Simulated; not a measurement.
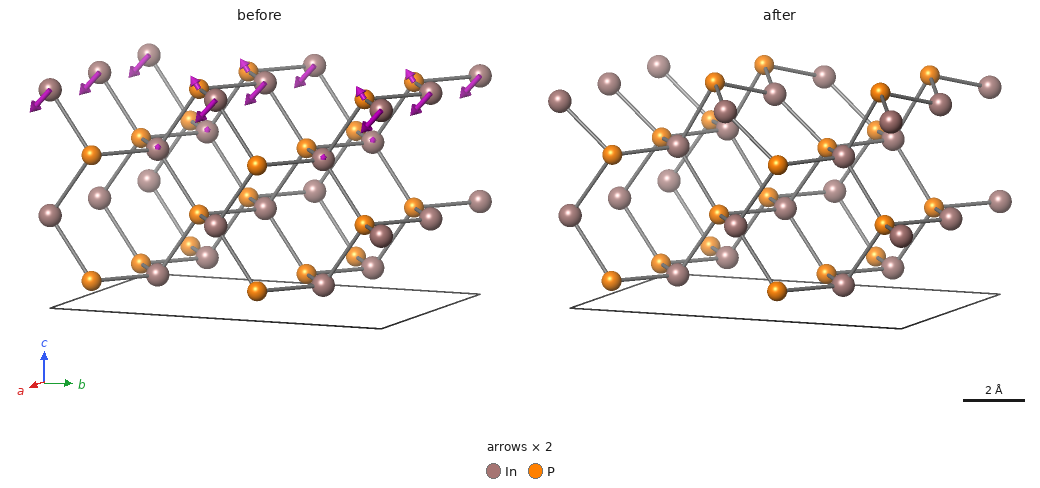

The structure of a slab of composition InP (cut from the F-43m phase) before (left) and after (right) a constrained relaxation, at one scale. The purple arrows give the displacements, magnified 2 times.

A ball-and-stick model of the cell of the calculation, outlined in the plane, without the vacuum (origin shifted), seen slightly off an axis.

Case: clean slab, lower planes held. The slab is the (1 1 0) face of InP. 16 atoms are held fixed.

All numbers below come from DFT PBE, scalar-relativistic, plane waves, PAW.

Input file:
```yaml
crystal:
  lattice:
    - [8.4288095775, 0.0, 0.0]
    - [0.0, 11.9201368192, 0.0]
    - [0.0, 0.0, 22.3216071831]
  atoms:
    - { symbol: In, position: [0.25, 0.75, 0.3583971322] }
    - { symbol: In, position: [0.25, 0.25, 0.3583971322] }
    - { symbol: In, position: [0.75, 0.75, 0.3583971322] }
    - { symbol: In, position: [0.75, 0.25, 0.3583971322] }
    - { symbol: P, position: [0.5, 0.125, 0.3583971322] }
    - { symbol: P, position: [0.5, 0.625, 0.3583971322] }
    - { symbol: P, position: [0.0, 0.125, 0.3583971322] }
    - { symbol: P, position: [0.0, 0.625, 0.3583971322] }
    - { symbol: In, position: [0.5, 0.5, 0.4527990441] }
    - { symbol: In, position: [0.5, 0.0, 0.4527990441] }
    - { symbol: In, position: [0.0, 0.5, 0.4527990441] }
    - { symbol: In, position: [0.0, 0.0, 0.4527990441] }
    - { symbol: P, position: [0.75, 0.875, 0.4527990441] }
    - { symbol: P, position: [0.75, 0.375, 0.4527990441] }
    - { symbol: P, position: [0.25, 0.875, 0.4527990441] }
    - { symbol: P, position: [0.25, 0.375, 0.4527990441] }
    - { symbol: In, position: [0.75, 0.25, 0.5472009559] }
    - { symbol: In, position: [0.75, 0.75, 0.5472009559] }
    - { symbol: In, position: [0.25, 0.25, 0.5472009559] }
    - { symbol: In, position: [0.25, 0.75, 0.5472009559] }
    - { symbol: P, position: [0.0, 0.625, 0.5472009559] }
    - { symbol: P, position: [0.0, 0.125, 0.5472009559] }
    - { symbol: P, position: [0.5, 0.625, 0.5472009559] }
    - { symbol: P, position: [0.5, 0.125, 0.5472009559] }
    - { symbol: In, position: [0.0, 0.0, 0.6416028678] }
    - { symbol: In, position: [0.0, 0.5, 0.6416028678] }
    - { symbol: In, position: [0.5, 0.0, 0.6416028678] }
    - { symbol: In, position: [0.5, 0.5, 0.6416028678] }
    - { symbol: P, position: [0.25, 0.375, 0.6416028678] }
    - { symbol: P, position: [0.25, 0.875, 0.6416028678] }
    - { symbol: P, position: [0.75, 0.375, 0.6416028678] }
    - { symbol: P, position: [0.75, 0.875, 0.6416028678] }
basis:
  ecutwfc: 420
kpoints:
  mp_grid: { grid: [2, 2, 1] }
hamiltonian:
  xc: pbe
scf:
  occupations: { method: gaussian, width: 0.05 }
output:
  forces: true
  eigenvalues: true
relax:
  adjacent_minimum: "off"
  f_tol: 0.03
  max_steps: 70
  constraints: [{ sites: [0, 1, 2, 3, 4, 5, 6, 7, 8, 9, 10, 11, 12, 13, 14, 15] }]
efield:
  axis: 3
  dipole_correction: true
  ramp_width: 0.04
```

Run as
```bash
dft run input.yaml --threads 4 --pin off --max-ram 10240MiB --backend cpu --events-out ev --progress --plain --runs-dir out
```

### Describe what moved and what it gained.

The largest moves, 0.55 Å, are those of In25, In26, In27 and In28. In25 goes at 43° to the normal (−c side). By element the largest moves are In 0.55 Å, P 0.26 Å. The cell stays as it was. Near-neighbour distances that change, for instance: P13–In18 2.581 → 2.655 Å, P21–In26 2.581 → 2.533 Å, In25–P30 2.581 → 2.537 Å, In10–P24 2.581 → 2.609 Å. Bond angles that change, for instance: In19–P29–In26 109.5° → 92.7°, In10–P24–In27 109.5° → 96.2°, P24–In27–P30 109.5° → 122.4°. The energy falls by 1.965 eV per cell of the calculation in 4 geometry steps. Largest force component left free by the constraints: 1 eV/Å at the start, 0.0083 eV/Å at the end. Cost: 3.1 min on 4 threads of Arm Neoverse V1, with other jobs on the host, peak memory 7.2 GiB.
